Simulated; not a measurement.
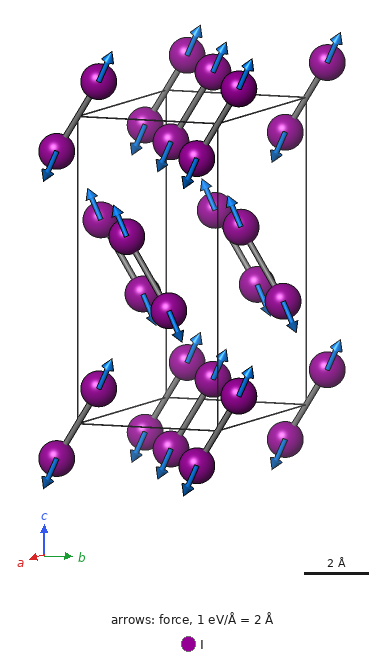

Starting geometry of a crystal of I (set up in Cmce) with the computed forces as blue arrows. The picture is a ball-and-stick view of the conventional cell (2 times the calculation's cell), seen slightly off an axis. Lengths and directions refer to the drawn axes.

All numbers below come from an electronic-structure code, DFT PBEsol, scalar-relativistic, plane waves, PAW.

The input:
```yaml
crystal:
  lattice:
    - [3.6275, -2.3975, 0.0]
    - [3.6275, 2.3975, 0.0]
    - [0.0, 0.0, 9.78]
  atoms:
    - { symbol: I, position: [0.85, 0.15, 0.117] }
    - { symbol: I, position: [0.65, 0.35, 0.617] }
    - { symbol: I, position: [0.15, 0.85, 0.883] }
    - { symbol: I, position: [0.35, 0.65, 0.383] }
basis:
  ecutwfc: 420
kpoints:
  mp_grid: { grid: [8, 8, 4] }
hamiltonian:
  xc: pbesol
scf:
  occupations: { method: gaussian, width: 0.02 }
output:
  forces: true
  stress: true
  eigenvalues: true
relax:
  adjacent_minimum: "off"
  f_tol: 0.005
  max_steps: 80
  cell: { stress_tol: 0.05 }
```

Launched with:
```bash
dft run input.yaml --threads 1 --pin off --max-ram 2560MiB --backend cpu --events-out ev --progress --plain --runs-dir out
```

### What follows when this structure is relaxed?

It isn't relaxed: the largest force vector, on I atoms, is 0.55 eV/Å. The final displacements follow the starting forces only in part (cosine between the two patterns 0.80). The energy falls by 40.3 meV per atom in 7 accepted moves (8 points after the start). Largest force component: 0.5 eV/Å at the start, 0.00093 eV/Å at the end. The pressure goes from −0.28 to 0.00 GPa. The SCF was repeated once at an unchanged geometry on a basis and grid sized afresh for the cell, which shifted the energy by 0.4 meV per atom at most. The largest moves relative to the cell, 0.12 Å, are those of I1, I2, I3 and I4. I4 goes roughly along [0 3 −1]. The drawn cell changes as follows: a 7.255 → 7.502 Å (+3.4 %), b 4.795 → 4.387 Å (−8.5 %), c 9.780 → 9.638 Å (−1.5 %); the volume changes by −6.8 %. Among the contacts that change: I1–I3 2.703 → 2.811 Å. The space group stays Cmce (No. 64).

A run of the PBEsol cell relaxation behind this (4 atoms in its input) needed 2 min (wall time) on one thread of Intel Xeon 6975P-C (Granite Rapids), with a peak memory of 0.62 GiB. The host was shared with other jobs. The program was a development build.
